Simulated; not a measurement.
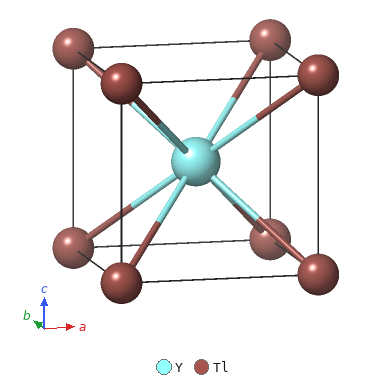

Drawn in the ball-and-stick manner and seen slightly off an axis. The box is the conventional unit cell; atoms on or close to its faces, edges and corners are drawn wherever they repeat. Cell: a = 3.80 Å, b = 3.80 Å, c = 3.80 Å, α = 90.00°, β = 90.00°, γ = 90.00°.

It goes back to a structure as deposited in the Crystallography Open Database. Earlier steps of the study may have refined or changed the cell and positions. A calculation with the program used it as input.

### Describe the arrangement of the atoms.

The material is YTl. Symmetry: Pm-3m (No. 221), primitive cubic lattice. In terms of structure types, this is caesium chloride (CsCl, B2) type. The cell holds 2 atoms (1 Y, 1 Tl), Z = 1. The coordination shell of Y holds eight Tl in a cubic arrangement at about 3.3 Å. The neighbours of Tl are eight Y in a cubic arrangement at about 3.3 Å. The bonds build a three-dimensional framework.

Results below were computed with DFT PBE, scalar-relativistic, plane waves, PAW; the settings were 420 eV cutoff, 12×12×12 k-mesh, Gaussian smearing of 0.1 eV, no spin polarisation.

### What is the electronic character?

No gap: in this calculation bands cross the Fermi level.

### Predict the Bader charges.

Y +1.32 e; Tl -1.32 e.

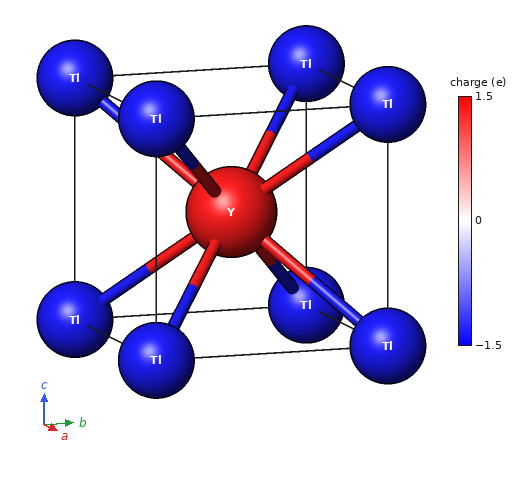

The atoms coloured by those charges. The run's cell of 2 atoms is drawn.

### Is this an equilibrium geometry for the method given?

Yes. All forces vanish to within 0.01 eV/Å. The pressure is 0.0 GPa, close to zero.

A run of the PBE single point behind this (2 atoms in its input) took 20 s of wall time on one thread of Arm Neoverse V1, with a peak memory of 0.38 GiB. The command was `dft run input.yaml --threads 1 --pin off --max-ram 2560MiB --backend cpu --events-out ev --progress --plain --runs-dir out`. The host was shared, so the time is rough. The program was a development build.
